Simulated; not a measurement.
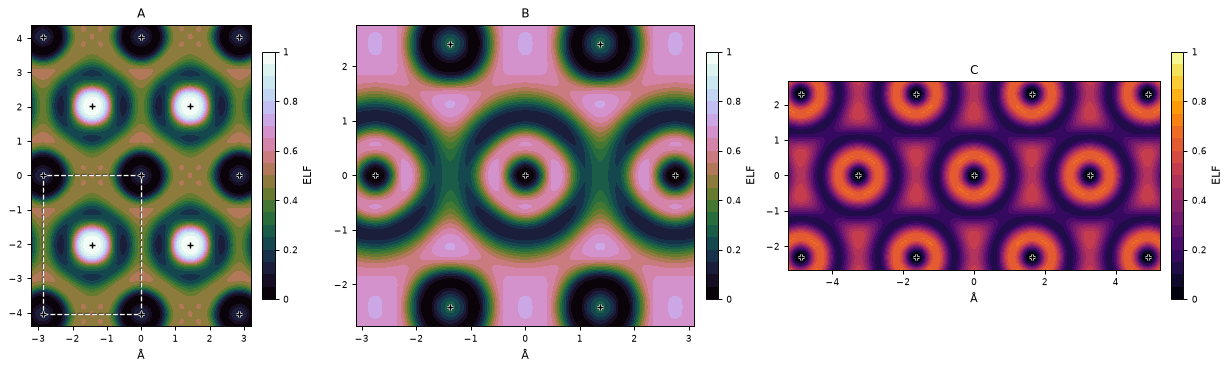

The ELF of 3 systems, each on a plane through atoms (crosses mark nuclei in the plane).

Theory: DFT PBE, scalar-relativistic, plane waves, PAW.

System 1: Ti, the (011) plane of the conventional cell. Space group Im-3m; computed without spin polarisation.

```
CELL_PARAMETERS angstrom
3.26623 0.00000 0.00000
0.00000 3.26623 0.00000
0.00000 0.00000 3.26623
ATOMIC_POSITIONS crystal
Ti 0.00000 0.00000 0.00000
Ti 0.50000 0.50000 0.50000
```

System 2: TiAl, the (101) plane of the conventional cell. Space group P4/mmm; a cell that goes back to a database of computed crystals (as listed there, or changed since), not necessarily the ambient phase; computed pressure about 10 GPa in this cell; computed without spin polarisation.

```xyz
2
Lattice="2.7521 0.0000 0.0000 0.0000 2.7521 0.0000 0.0000 0.0000 3.9738" Properties=species:S:1:pos:R:3 pbc="T T T"
Ti    1.3760    1.3760    1.9869
Al    0.0000    0.0000    0.0000
```

System 3: AlCo, the (101) plane of the conventional cell. Space group Pm-3m; a cell that goes back to a database of computed crystals (as listed there, or changed since), not necessarily the ambient phase; computed pressure about −2 GPa in this cell; computed without spin polarisation.

```cif
data_structure
_symmetry_space_group_name_H-M 'P 1'
_symmetry_Int_Tables_number 1
_cell_length_a 2.8628
_cell_length_b 2.8628
_cell_length_c 2.8628
_cell_angle_alpha 90.000
_cell_angle_beta 90.000
_cell_angle_gamma 90.000
_cell_volume 23.46
loop_
_atom_site_label
_atom_site_type_symbol
_atom_site_fract_x
_atom_site_fract_y
_atom_site_fract_z
_atom_site_occupancy
Al1 Al 0.00000 0.00000 0.00000 1
Co1 Co 0.50000 0.50000 0.50000 1
```

Question: Match each panel to its system.

Answer: Panel A is system 3, AlCo: the plane holds Al and Co. Al–Co (2.48 Å): the ELF is about 0.40 at the midpoint. Panel B is system 2, TiAl: the plane holds Ti and Al. Ti–Ti (2.75 Å): the ELF is about 0.30 at the midpoint; no localised pair shows between them. Panel C is system 1, Ti: the plane holds Ti. Ti–Ti (2.83 Å): the ELF is about 0.15 at the midpoint (no localised pair shows between them).

Cost: 3 timed runs behind this took 5.1 to 16 s of wall time each, on one thread of Intel Xeon at 2.7 GHz. Launch command: `dft run input.yaml --threads 1 --pin off --max-ram 2560MiB --backend cpu --events-out ev --progress --plain --runs-dir out`. The hosts were shared, so the times are rough. The program was a development build.
